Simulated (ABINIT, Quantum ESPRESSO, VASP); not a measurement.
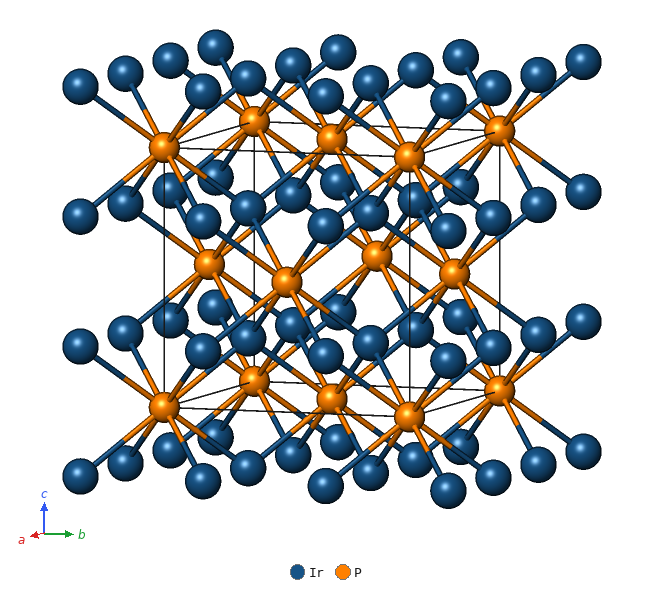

PIr2, fluorite (CaF₂ type), space group Fm-3m (No. 225), a = 5.535 Å, b = 5.535 Å, c = 5.535 Å, α = 90.00°, β = 90.00°, γ = 90.00° (14.13 Å³/atom). Drawn in the ball-and-stick manner and seen slightly off an axis. The lines enclose the conventional unit cell; boundary atoms appear with their images. Bonded atoms from the next cells complete the picture. The cell is a structure as deposited in the Crystallography Open Database.

The cell was scaled uniformly, at fixed shape and fractional positions, in three programs or potential sets. Alike in all runs: functional PBE; k mesh 8 × 8 × 8 on the run's cell of 3 atoms; occupations fermi-dirac, width 0.05 eV; no spin polarisation; no spin-orbit coupling.

Energies from ABINIT (JTH PAW PBE v2.0):

| volume (Å³/atom) | E − E(lowest point) (meV/atom) |
| --- | --- |
| 13.283 | 111.88 |
| 13.566 | 64.05 |
| 13.848 | 30.46 |
| 14.131 | 9.55 |
| 14.414 | 0.00 |
| 14.696 | 0.49 |
| 14.979 | 9.95 |

Question: What equilibrium volume and bulk modulus do these points give?

Answer: V0 = 14.54 Å³/atom (a0 = 5.588 Å), B0 = 279 GPa and B0′ = 4.9. V0 lies 2.9 % above the volume of the cell as given.

The same fit in all programs:

| program | V0 (Å³/atom) | a0 (Å) | B0 (GPa) | B0′ |
| --- | --- | --- | --- | --- |
| ABINIT (JTH PAW PBE v2.0) | 14.54 | 5.588 | 279 | 4.9 |
| VASP (PBE potentials, release 64 Ir, P) | 14.56 | 5.591 | 278 | 5.0 |
| Quantum ESPRESSO (SSSP 1.3 efficiency) | ? | ? | ? | ? |

Question: What does Quantum ESPRESSO (SSSP 1.3 efficiency) give?

Answer: V0 = 14.55 Å³/atom, a0 = 5.589 Å, B0 = 275 GPa and B0′ = 5.0. The other rows span 14.54 to 14.56 Å³/atom and 278 to 279 GPa.

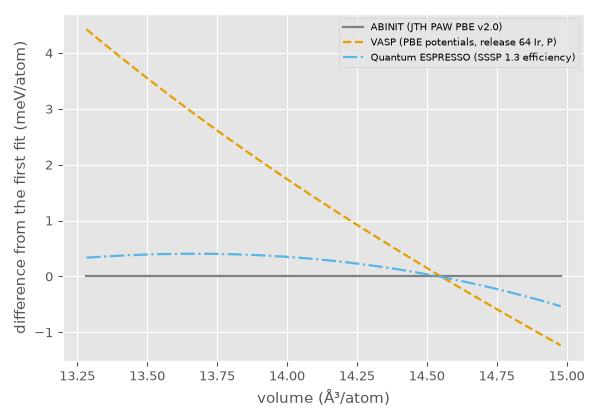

Each fitted curve, counted from its own minimum, less that of ABINIT (JTH PAW PBE v2.0). With one functional throughout, the spread comes from potentials, basis sets and numerical settings; B0′ is uncertain by a few tenths over so narrow a range.

Wall time of the runs with 3 atoms in the input: PBE equation of state in Quantum ESPRESSO, 3.5 min on one thread of Arm Neoverse V2. The hosts were shared with other jobs. The version of Quantum ESPRESSO was 7.5.
